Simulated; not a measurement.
```
CELL_PARAMETERS angstrom
3.94297 -6.82942 -6.50999
-7.88594 0.00000 -6.50999
3.94297 6.82942 -6.50999
ATOMIC_POSITIONS crystal
Hf 0.54032 0.37365 0.20699
Si 0.21004 0.04338 0.87671
Si 0.87789 0.20570 0.03915
Si 0.37248 0.71122 0.03904
Si 0.37237 0.20581 0.54456
Si 0.04103 0.87617 0.20830
Si 0.71141 0.54384 0.87262
Si 0.04283 0.37497 0.70769
Si 0.71051 0.03928 0.37808
Si 0.54164 0.87436 0.70950
Si 0.20595 0.54474 0.37717
Si 0.87562 0.70895 0.54228
Si 0.54288 0.71190 0.37728
Si 0.20330 0.37608 0.04009
Si 0.87857 0.54395 0.20954
Si 0.37342 0.03663 0.20941
Si 0.37524 0.54113 0.70810
Si 0.04144 0.20857 0.37446
Si 0.70779 0.87477 0.04190
Si 0.04199 0.70930 0.87527
Si 0.71061 0.37621 0.54524
Si 0.54275 0.20676 0.86997
Si 0.20860 0.87532 0.54264
Si 0.87597 0.04193 0.70866
Ge 0.67362 0.50696 0.34029
Ge 0.33511 0.16845 0.00178
Ge 0.99713 0.33263 0.16616
Ge 0.49950 0.83047 0.16597
Ge 0.49930 0.33283 0.66380
Ge 0.16476 0.99936 0.33384
Ge 0.83395 0.66677 0.00086
Ge 0.16602 0.50051 0.83143
Ge 0.83343 0.16753 0.50062
Ge 0.66718 0.99809 0.83269
Ge 0.33419 0.66729 0.50010
Ge 0.00001 0.83335 0.66668
Ge 0.66795 0.83321 0.50312
Ge 0.31556 0.50959 0.16281
Ge 0.99988 0.66978 0.33461
Ge 0.49615 0.14889 0.34292
Ge 0.50024 0.66521 0.83270
Ge 0.16603 0.33357 0.49855
Ge 0.83188 0.99936 0.16690
Ge 0.16503 0.83676 0.99897
Ge 0.83645 0.50128 0.66654
Ge 0.67625 0.32948 0.98222
Ge 0.33231 0.99837 0.67009
Ge 0.00343 0.16564 0.83170
```

Theory: DFT PBE, scalar-relativistic, plane waves, PAW.

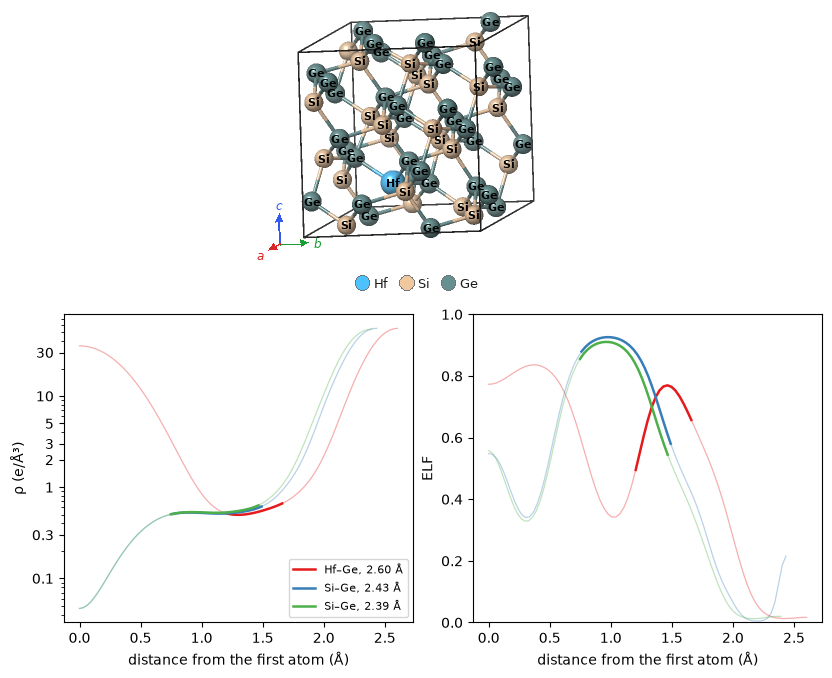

HfSi₂₃Ge₂₄ (cell with a defect). Valence charge density (pseudo) and electron localisation function along straight lines between neighbouring atoms. Thin, pale parts lie inside the atomic spheres. The structure is drawn too.

The density is the valence pseudo-density of a PAW calculation; it isn't the true density close to the nuclei.

Q: What can be read from the curves?

A: Hf–Ge (2.60 Å): ρ at the midpoint is about 0.5 e/Å³; the ELF peaks at about 0.75 in the valence shell of Ge, 1.1 Å from its nucleus, and is about 0.65 at the midpoint.
Si–Ge (2.43 Å): ρ is about 0.52 e/Å³ halfway; the ELF peaks at about 0.95 between the atoms (a shared electron pair).
Si–Ge (2.39 Å): the density is about 0.53 e/Å³ at the midpoint; the ELF peaks at about 0.90 between the atoms, as expected for a shared electron pair.

Run time: a run of the PBE relaxation behind this (48 atoms in its input) took 2.5 min on 4 threads of Arm Neoverse V1, with a peak memory of 2.9 GiB. The command was `dft run input.yaml --threads 4 --pin off --max-ram 6144MiB --backend cpu --events-out ev --progress --plain --runs-dir out`. The host was shared, so the time is rough. The program was a development build.
